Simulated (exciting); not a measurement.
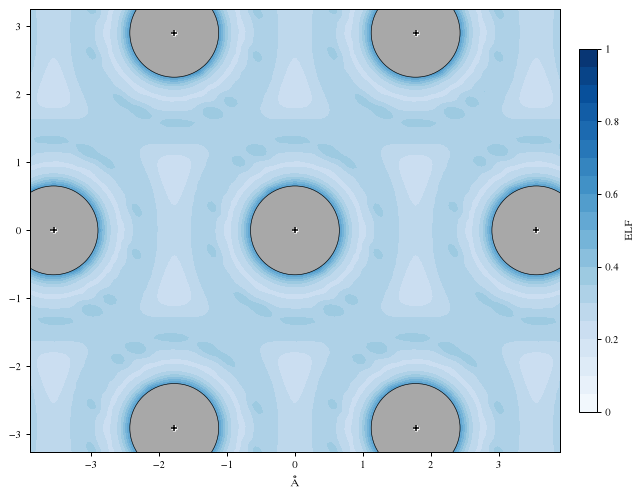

The ELF on a plane through atoms (crosses mark nuclei in the plane; grey discs cover the cores).

Method: Kohn-Sham DFT of a periodic cell, PBEsol, all-electron LAPW+lo, shipped species files in exciting.

Candidates:
A. ZrB2, a = 3.17 Å, b = 3.17 Å, c = 3.53 Å, α = 90.00°, β = 90.00°, γ = 120.00°. Space group P6/mmm.
B. TiSe, a = 3.20 Å, b = 3.20 Å, c = 3.20 Å, α = 90.00°, β = 90.00°, γ = 90.00°. Space group Pm-3m; a generated structure, not necessarily the stable one.
C. Sn, a = 3.45 Å, b = 3.55 Å, c = 4.68 Å, α = 90.00°, β = 90.00°, γ = 90.00°. Space group Immm; a structure from a database of computed crystals, not necessarily the ambient phase.

Which candidate gave the map?

Candidate C: Sn on the (101̄) plane of the conventional cell, which holds Sn. Sn–Sn (3.41 Å): the ELF is about 0.35 at the midpoint (no shared electron pair shows on this line). Sn–Sn (3.55 Å): the ELF is about 0.25 at the midpoint: no shared electron pair shows on this line.

Timing: 3 timed runs behind this (PBEsol single point) needed 2 to 8.4 min of wall time each, on one thread of Arm Neoverse V2. Launch command: `OMP_NUM_THREADS=1 exciting_smp`. The hosts were shared with other jobs.
